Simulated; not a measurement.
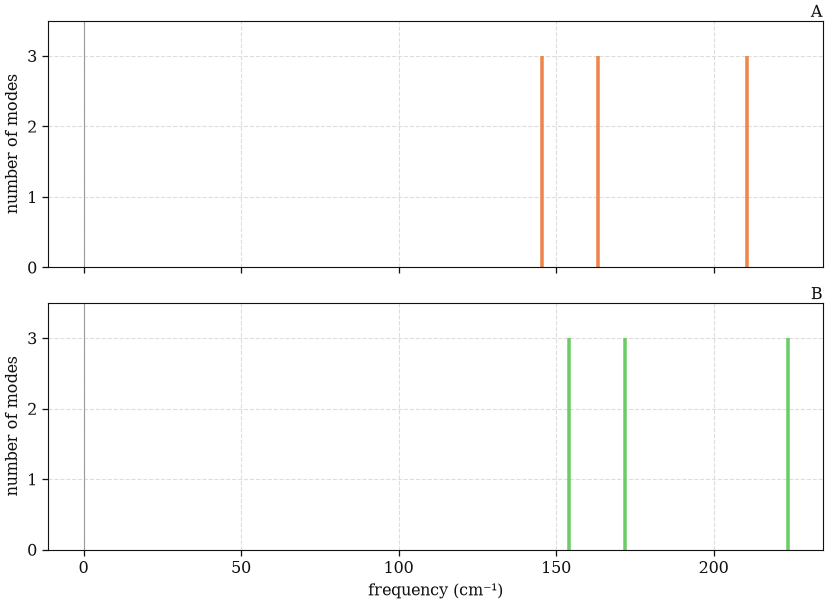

The figure compares two calculations of the zone-centre optical phonon frequencies (the three acoustic modes are left out). The first is for NbRu₃, space group Pm-3m (No. 221).

The given structure:
```
Nb Ru
1.0
     3.85400    0.00000    0.00000
     0.00000    3.85400    0.00000
     0.00000    0.00000    3.85400
Nb Ru
1 3
Direct
  0.00000 0.00000 0.00000
  0.00000 0.50000 0.50000
  0.50000 0.00000 0.50000
  0.50000 0.50000 0.00000
```

Calculation: harmonic phonon frequencies at the zone centre with atoms at rest in the given cell, without the long-range term of polar modes, the three translations left out, imaginary frequencies are negative; plane waves with PAW datasets, Γ-centred k mesh. Level: PBEsol, no spin polarisation.

wave cutoff 420 eV; k mesh 12×12×12; occupations Fermi–Dirac; smearing width 0.15 eV; pressure 0 GPa; phonon method linear response.

In the second, the cell is compressed by 2.0 % in volume, to 14.02 Å³/atom.

Q: Which of A and B is the second calculation, and what did the change do?

A: B. The highest mode rises from 210.5 to 223.5 cm⁻¹ (+6.2 %) and the lowest optical mode rises from 145.4 to 154.2 cm⁻¹ (+6.1 %). The shift of the highest mode amounts to a Grüneisen parameter of 2.97.

For both, limits of the calculation: metal sensitive to the k mesh.

Run times: of two timed runs behind this (PBEsol phonon), the shorter needed 4 min of wall time and the longer 5.6 min, on one thread of Arm Neoverse V1 or Arm Neoverse V2. Launch command: `dft run input.yaml --threads 1 --pin off --max-ram 3072MiB --backend cpu --events-out ev --progress --plain --runs-dir out`. The hosts were shared, and the program was a development build.
